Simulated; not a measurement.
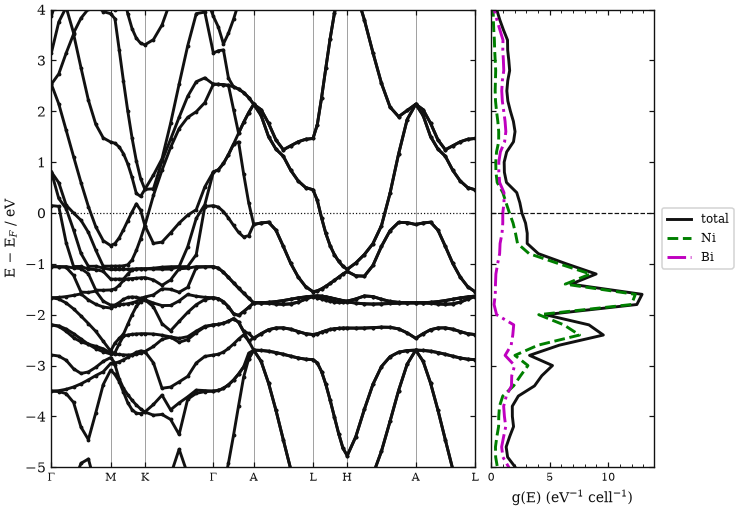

Source: calculation with the program.

Band structure and density of states. Energies are counted from the Fermi level. The path runs straight from each named point to the next. The partial curves are projected on Löwdin-orthogonalised atomic shells.

Question: Which Bravais lattice do the labels of the path belong to?

Answer: A hexagonal (primitive) lattice: the path Γ–M–K–Γ–A–L–H–A–L runs through the special points of its Brillouin zone.

This input was run:

```
crystal:
  lattice:
    - [4.1179380196, 0.0, 0.0]
    - [-2.0589690098, 3.5662389362, 0.0]
    - [0.0, 0.0, 5.24380966]
  atoms:
    - { symbol: Ni, position: [0.0, 0.0, 0.5] }
    - { symbol: Ni, position: [0.0, 0.0, 0.0] }
    - { symbol: Bi, position: [0.3333333333, 0.6666666667, 0.25] }
    - { symbol: Bi, position: [0.6666666667, 0.3333333333, 0.75] }
kpoints:
  mp_grid: { grid: [9, 9, 6] }
  band_path:
    path:
      - [0.0, 0.0, 0.0]
      - [0.5, 0.0, 0.0]
      - [0.3333333333, 0.3333333333, 0.0]
      - [0.0, 0.0, 0.0]
      - [0.0, 0.0, 0.5]
      - [0.5, 0.0, 0.5]
      - [0.3333333333, 0.3333333333, 0.5]
      - [0.0, 0.0, 0.5]
      - [0.5, 0.0, 0.5]
    npoints: 8
scf:
  occupations: { method: fermi_dirac, width: 0.03 }
hamiltonian:
  xc: r2scan
  pseudopotentials: { kind: paw }
output:
  forces: true
  stress: true
  eigenvalues: true
  efg: { contact_densities: true }
  populations: true
  bader: true
  dos: { projected: true, de: 0.2, e_range: [-14, 8] }
```

Question: Is there a gap at the Fermi level?

Answer: A metal: 4 bands cross the Fermi level along this path.

Question: Where is the tallest peak in the window, and which states make it?

Answer: The tallest peak in the window is at −1.6 eV; by projected weight it is Ni almost alone.

Question: What carries the states at the Fermi level?

Answer: By projected weight, the states within 0.3 eV of the Fermi level are Ni (60 %) and Bi (40 %).

Question: Which levels at A lie nearest to the Fermi level?

Answer: At A the nearest levels lie 0.23 eV below and 2.14 eV above the Fermi level.

The run has no spin polarisation, so a magnetic state may lie lower. Spin-orbit coupling is left out, which matters for Bi.

Timing: the run behind this (4 atoms in its input) took 52 s on one thread (processor not recorded). The program was a development build.
